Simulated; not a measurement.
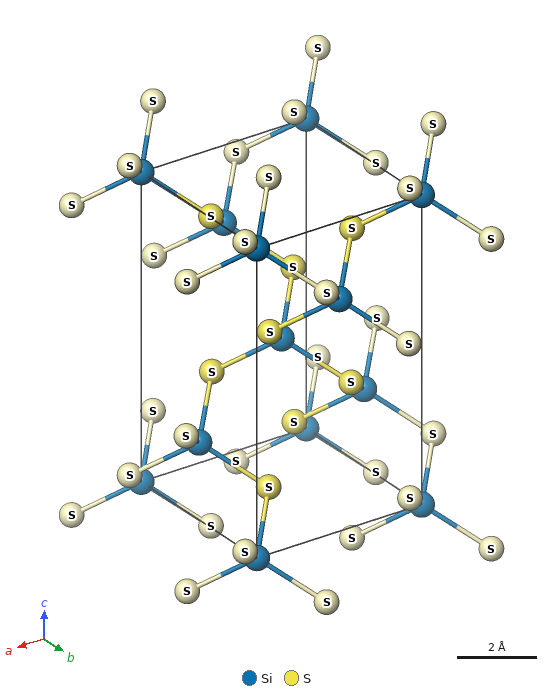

View from a general direction, drawn as a ball-and-stick model. The frame is the conventional unit cell; atoms at its boundary are shown with their periodic copies. The bonded neighbours beyond the faces are included, in fainter colours. Cell: a = 5.133 Å, b = 5.133 Å, c = 8.905 Å, α = 90.00°, β = 90.00°, γ = 90.00°.

The solid is SiS2. It is body-centred tetragonal, space group I-42d (No. 122). Cell content 4 Si, 8 S; Z = 4. Si sits among four S in a distorted tetrahedral arrangement at about 2.1 Å. The S atoms are each bonded to two Si in a bent arrangement at about 2.1 Å. The bonds build a three-dimensional framework.

The initial geometry was a structure as deposited in the Crystallography Open Database. Earlier steps of the study, as a rule a relaxation of our own, may have changed the cell and positions, so they can lie some per cent off the listed ones. It went into a calculation with the program.

At this level of theory the run's own cell isn't at rest (compressed, at 5 GPa), so its distances can differ from those at equilibrium, the more so the softer the solid.

The run behind this (6 atoms in its input, 3 SCF iterations) needed 44 s of wall time on one thread of Arm Neoverse V2, with a peak memory of 0.69 GiB. The command was `dft run input.yaml --threads 1 --pin off --max-ram 2560MiB --backend cpu --events-out ev --progress --plain --runs-dir out`. The host was shared, so the time is rough. The program was a development build.
